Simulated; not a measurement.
# Single-point calculation, with input and output: SrTiO$_{3}$

SrTiO$_{3}$ (5 atoms in the cell), computed with DFT PBEsol, scalar-relativistic, plane waves, PAW, no spin polarisation.

The structure derives from an entry of the Crystallography Open Database. It belongs to a series of runs on one base structure; here: all atoms moved at random (sigma 0.15 A a component), cell strained at random (sigma 0.01). Figures and captions count atoms from 1; the log counts them from 0 in places.

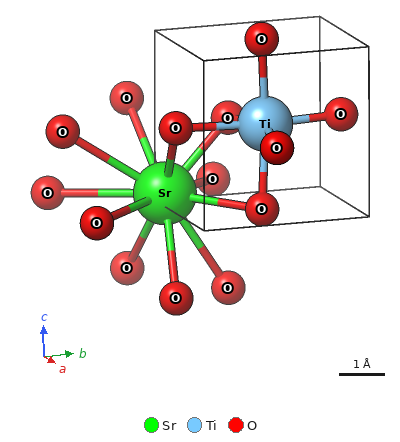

The structure as given in the input (ball-and-stick view of the cell of the calculation, seen slightly off an axis; bonded neighbours outside the cell are drawn too).

Summary:

| quantity | value |
| --- | --- |
| outcome | converged |
| space group (tolerance 0.01 Å) | P1 (1) |
| electrons treated | 40 |
| free energy | −7656.6109 eV |
| Fermi energy | 10.877 eV |
| gap on the k-point mesh | 2.03 eV |
| pressure | 3.47 GPa |
| largest force (length of the vector) | 2.440 eV/Å |
| hardware | 1 thread of Arm Neoverse V1, 24 GiB of memory available, shared host |
| wall time | 56 s |
| peak memory | 0.59 GiB |

The input:
```yaml
crystal:
  lattice:
    - [3.8758506541, 0.0112301545, -0.0168873351]
    - [0.0112301545, 3.9121125213, 0.0579018152]
    - [-0.0168873351, 0.0579018152, 3.9250816142]
  atoms:
    - { symbol: Sr, position: [0.0386662954, 0.0482103895, 0.0460016902] }
    - { symbol: Ti, position: [0.4738020322, 0.5271107293, 0.4923254399] }
    - { symbol: O, position: [-0.015117952, 0.4468561194, 0.4480455114] }
    - { symbol: O, position: [0.4643297832, -0.0105523517, 0.5084827525] }
    - { symbol: O, position: [0.5383198412, 0.4883751135, 0.0051446059] }
basis:
  ecutwfc: 420
kpoints:
  mp_grid: { grid: [8, 8, 8] }
hamiltonian:
  xc: pbesol
scf:
  occupations: { method: gaussian, width: 0.05 }
output:
  forces: true
  stress: true
  eigenvalues: true
  write_density: true
  write_potential: true
  elf: true
  volumetric_format: npy
```

Command:
```bash
dft run input.yaml --threads 1 --pin off --max-ram 2560MiB --backend cpu --events-out ev --progress --plain --runs-dir out
```

Log:
```
Engine: dft, aarch64-unknown-linux-gnu
Pseudopotentials: kind: paw
Pseudopotential: Sr, paw, valence charge 10, recommended cutoff 420 eV (normal), Sr.paw
Pseudopotential: Ti, paw, valence charge 12, recommended cutoff 420 eV (normal), Ti.paw
Pseudopotential: O, paw, valence charge 6, recommended cutoff 420 eV (normal), O.paw
Functional definition: PBEsol
  exchange = pbesol_x
  correlation = pbesol_c
Crystal: 5 atoms, lattice volume = 59.500 Å³
Basis set: ecut = 420 eV, 1181 PW (Γ), exchange–correlation on 54×54×54 points (8 copies of the dense FFT grid, shifted against one another)
Bands: 25, of which v1, the nominal top of the filled ones, is band 20 counted from 1 (19 counted from 0)
Symmetry: 1 space group operations
Space group: P1 (ITA 1), of the structure as read, at distance tolerance 3.9e-5 Å
k-points: 260 of 512 (time reversal used)
Non-local potential: Sr, projectors of the file, l = 0: 3, l = 1: 2, l = 2: 2
Non-local potential: Ti, projectors of the file, l = 0: 3, l = 1: 2, l = 2: 3, l = 3: 1
Non-local potential: O, projectors of the file, l = 0: 2, l = 1: 2, l = 2: 1
PAW form: soft (Blöchl's): semilocal exchange-correlation on the pseudo side does not see the compensation charge
PAW frozen core: Sr, regenerated for the run's functional, and the local potential with it (the file was generated under x = pbe(κ = 0.804, μ = 0.2195149727645171), c = pbe(β = 0.06672455060314922))
PAW frozen core: Ti, regenerated for the run's functional, and the local potential with it (the file was generated under x = pbe(κ = 0.804, μ = 0.2195149727645171), c = pbe(β = 0.06672455060314922))
PAW frozen core: O, regenerated for the run's functional, and the local potential with it (the file was generated under x = pbe(κ = 0.804, μ = 0.2195149727645171), c = pbe(β = 0.06672455060314922))
PAW one-centre angular grid: Sr, 110 points (default); XC on 64 Gauss nodes
PAW one-centre angular grid: Ti, 590 points (default); XC on 64 Gauss nodes
PAW one-centre angular grid: O, 110 points (default); XC on 64 Gauss nodes
Initial density: superposition of atomic densities (neutral atoms: chi_scale 0, normalization atom), corrected by the library's trained network
Initial wavefunctions: pseudopotential atomic-orbital guess
Functional: x = pbesol(κ = 0.804, μ = 0.12345679012345678), c = pbesol(β = 0.046)
SCF iter   1: F=—  HF=-7656.641256 eV  |F-HF|=—  |Δ(HF+E_count)|=         —  Δρ=1.72e-2  dr2=1.50e-1  ethr=1.77e-3  ⟨swp⟩=6.9  Hψ=34582  notcnv=0
preconditioner: auto → Resta (q_TF=auto, 2.554 Å⁻¹)  ε∞=5.8  [insulator: Δε(μ)=1.841 eV  Ē_g=12.079 eV  σ=0.050 eV  W_gap=1.00  n_scr=18 (ndim 8)  ℏωp=26.4 eV  f_vac=0.002  D(μ)=0.00/eV (n_scr^D=0)  ε∞_Penn≈5.8]
SCF iter   2: F=—  HF=-7656.613102 eV  |F-HF|=—  |Δ(HF+E_count)|=   2.82e-2  Δρ=4.63e-3  dr2=1.45e-2  ethr=3.75e-4  ⟨swp⟩=2.2  Hψ=11618  notcnv=0  defer=260
SCF iter   3: F=—  HF=-7656.611044 eV  |F-HF|=—  |Δ(HF+E_count)|=   2.06e-3  Δρ=1.43e-3  dr2=1.34e-3  ethr=3.62e-5  ⟨swp⟩=2.2  Hψ=8391  notcnv=0  defer=260
SCF iter   4: F=—  HF=-7656.610885 eV  |F-HF|=—  |Δ(HF+E_count)|=   1.59e-4  Δρ=1.29e-4  dr2=6.48e-6  ethr=3.36e-6  ⟨swp⟩=2.3  Hψ=7953  notcnv=0  defer=260
SCF iter   5: F=—  HF=-7656.610902 eV  |F-HF|=—  |Δ(HF+E_count)|=   1.68e-5  Δρ=3.84e-5  dr2=5.37e-7  ethr=1.62e-8  ⟨swp⟩=2.1  Hψ=11214  notcnv=0  defer=260
SCF iter   6: F=-7656.610902 eV  HF=-7656.610902 eV  |F-HF|=1.32e-10  |Δ(HF+E_count)|=   3.60e-7  Δρ=1.09e-5  dr2=6.53e-8  ethr=2.50e-10  ⟨swp⟩=15.3  Hψ=54859  notcnv=0
SCF 1 converged in 6 iterations: F = -7656.610902 eV  dr2 = 6.53e-8
  greatest PAW one-centre occupation: 0.999 electrons in one spin orbital (limit 2), on the Ti atom at site 1 (counted from 0), in its partial waves of l = 0
```

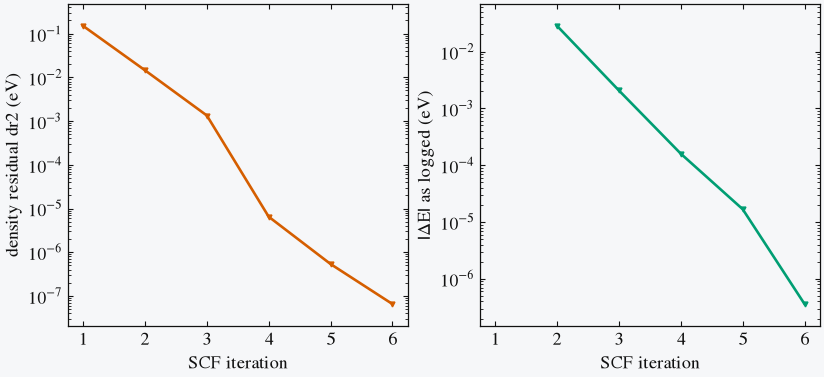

Convergence of the self-consistent field: density residual dr2 and size of the energy change against the SCF iteration. The residual falls at every step.

```
SCF converged after 6 iterations
Free energy (F): -7656.610902 eV
Harris-Foulkes:  -7656.610902 eV  (|F-HF|=1.32e-10)
Internal energy: -7656.610902 eV  (E = F + TS)
E sigma→0 (E₀):  -7656.610902 eV
Fermi energy:    10.877024 eV
--- Per-component energies (eV) ---
  E_band       = -207.911617
  E_kinetic    = 1048.502786
  E_local      = -2422.710927  (includes V_loc(G=0)·N_el)
  E_nonlocal   = 352.466633
  E_hartree    = 849.393219
  E_xc         = -491.515771
  E_vxc        = -569.664129  (∫ρ·V_xc dr)
  E_paw        = -4121.529615  (= ΣΔE_a)
  E_vpaw       = -315.303736  (= ΣTr[D̂ρ^β])
  E_aug_tail   = 0.007420  (compensation charges beyond the density's cutoff)
  E_ewald      = -2871.604243
  E_core_change = 0.379595  (= ΣΔE_core)
  E_smearing   = -0.000000  (= −TS)
  E_closure    = 0.000000  (closes the sum)
  Σ components = -7656.610902   (vs F -7656.610902, Δ=0.00e0)
--- Forces (eV/Å), atoms counted from 1 ---
  atom   1  Sr    -1.02315834    -0.93576388    -1.56579210
  atom   2  Ti     0.89786858    -0.46152002     0.52368288
  atom   3  O      0.94106123     1.47452299     1.70179666
  atom   4  O      0.30718695    -0.31653087     0.18114275
  atom   5  O     -1.12294717     0.23928241    -0.84079303
  max |Σ_I F_I| component: 3.72e-5 eV/Å
--- Stress (GPa, compression-positive) ---
        0.448984      -1.772188       4.428661
       -1.772189       6.929062       0.619066
        4.428661       0.619065       3.046402
  P = ⅓ Tr σ = 3.4748 GPa (34.748 kbar)
--- Band table (eV; the first three rows and the last of 260) ---
  k-point 0: bands = ["-46.2717", "-22.7284", "-22.6651", "-22.6315", "-22.4026", "-7.7436", "-6.8184", "-6.4921", "-4.4529", "-4.3946", "-4.2199", "6.5635", "6.9027", "6.9775", "7.9118", "8.1157", "8.4766", "8.7501", "8.9961", "9.3151", "11.8926", "12.3090", "13.0204", "14.4037", "14.5968"]
  k-point 1: bands = ["-46.2715", "-22.7281", "-22.6769", "-22.6367", "-22.3903", "-7.7755", "-6.8117", "-6.4669", "-4.4662", "-4.3394", "-4.1689", "6.4799", "6.8518", "6.9159", "7.7764", "8.0940", "8.3790", "8.5916", "8.8205", "9.3165", "12.0915", "12.2877", "12.9996", "14.5971", "14.8604"]
  k-point 2: bands = ["-46.2710", "-22.7278", "-22.7104", "-22.6389", "-22.3652", "-7.8774", "-6.7740", "-6.3738", "-4.4585", "-4.3463", "-3.9695", "6.1699", "6.7540", "6.9076", "7.5414", "7.9126", "8.0269", "8.2481", "8.7023", "9.0873", "12.3222", "12.7568", "13.1131", "14.6119", "15.4847"]
  k-point 259: bands = ["-46.2675", "-22.7969", "-22.7124", "-22.6929", "-22.3422", "-6.9984", "-6.5530", "-6.2014", "-4.7280", "-4.5741", "-4.0734", "4.9565", "5.7542", "6.0839", "6.1271", "6.2494", "6.4476", "9.3839", "9.5619", "9.8614", "13.8083", "14.0814", "14.2160", "16.3393", "16.6942"]
```

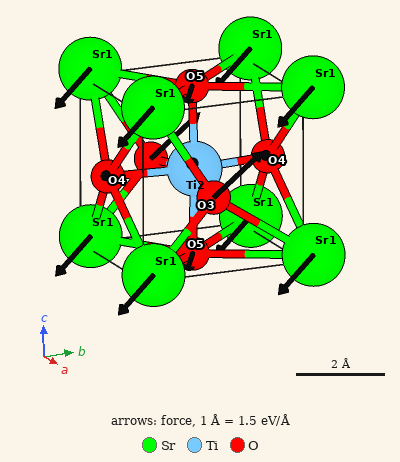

Forces on the atoms as black arrows (ball-and-stick view of the cell of the calculation, seen slightly off an axis; atoms are numbered from 1 in the order of the input). The largest act on O3 (2.44 eV/Å); Sr1 (2.09 eV/Å); O5 (1.42 eV/Å); Ti2 (1.14 eV/Å). The geometry is not a stationary point of this energy.

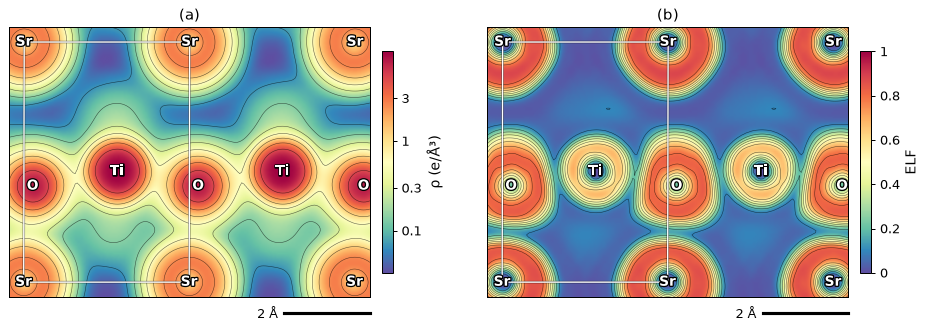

(a) valence charge density (pseudo); (b) electron localisation function on the (011) plane of the conventional cell. Sr–O (2.26 Å): ρ is about 0.46 e/Å³ halfway; the ELF peaks at about 0.85 in the valence shell of O, 0.6 Å from its nucleus, and drops to about 0.15 between the two atoms. Ti–O (1.93 Å): ρ at the midpoint is about 0.75 e/Å³; the ELF is about 0.20 at the midpoint. Ti–O (2.01 Å): ρ is about 0.6 e/Å³ halfway; the ELF is about 0.20 at the midpoint. Away from the nuclei the density in this plane falls to 0.03 e/Å³ at its lowest. The strong features right at Sr and Ti lie inside the PAW spheres (semicore, d or f shells) and say nothing about bonding. The fields are those of the smooth PAW valence density.

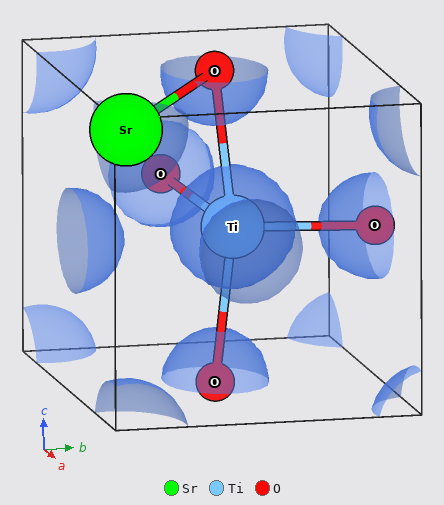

Isosurface of the valence pseudo-density at 1.5 e/Å³ (blue), seen slightly off an axis. Sticks mark near contacts. The outline is the cell set on symmetry axes. At this value the density breaks into separate islands; it holds about 60 % of the electrons treated as valence (semicore included). It is pinched off along the Ti–O (1.81 Å), Sr–O (2.26 Å), Ti–O (1.93 Å) and Ti–O (2.01 Å) contacts. On the grid the lowest density along these lines, outside the cores, is 1 e/Å³ (Ti–O, 1.81 Å), 0.44 e/Å³ (Sr–O, 2.26 Å), 0.75 e/Å³ (Ti–O, 1.93 Å) and 0.6 e/Å³ (Ti–O, 2.01 Å).
